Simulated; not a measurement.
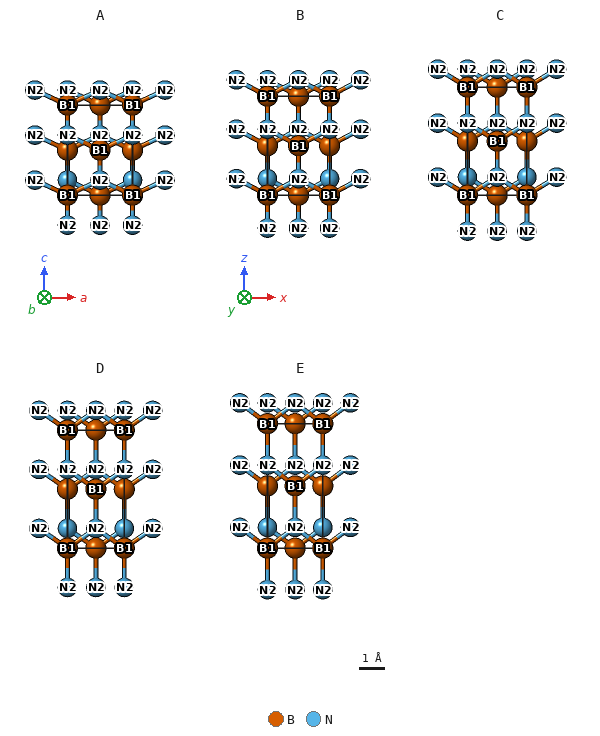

A scan of crystalline BN (Fmm2) along one coordinate. x, y and z are the Cartesian axes of the input. The picture is a ball-and-stick view of the conventional cell (4 times the calculation's cell), repeated 1 × 1 × 1 with one cell outlined, seen along the b axis. Lengths and directions refer to the drawn axes.

Level of theory: DFT PBEsol, scalar-relativistic, plane waves, PAW. Set-up: plane-wave cutoff 420 eV; k-point mesh 12 × 12 × 12; occupations gaussian; smearing width 0.05 eV; no spin polarisation. Energies (free energies at the smearing named) are counted from the cell as listed in its source, which wasn't relaxed.

Q: What is being scanned?

A: The ratio of the cell's length along z to its lengths across, counted as 1 for the reference, is changed at fixed volume (a c/a path), with the atoms kept at their fractional coordinates. In the frames the relative ratio is 0.80 (A), 0.92 (B), 1.05 (C), 1.20 (D), 1.30 (E). Their energies are 699 meV/atom, 91 meV/atom, 28 meV/atom, 371 meV/atom, 743 meV/atom.

Time and hardware: 9 of the runs behind this (PBEsol single point; inputs of 2 atoms) took 3.8 to 5.9 s of wall time each (median 4 s), on one thread of Arm Neoverse V2. The hosts were shared, so the times are rough. The program was a development build.
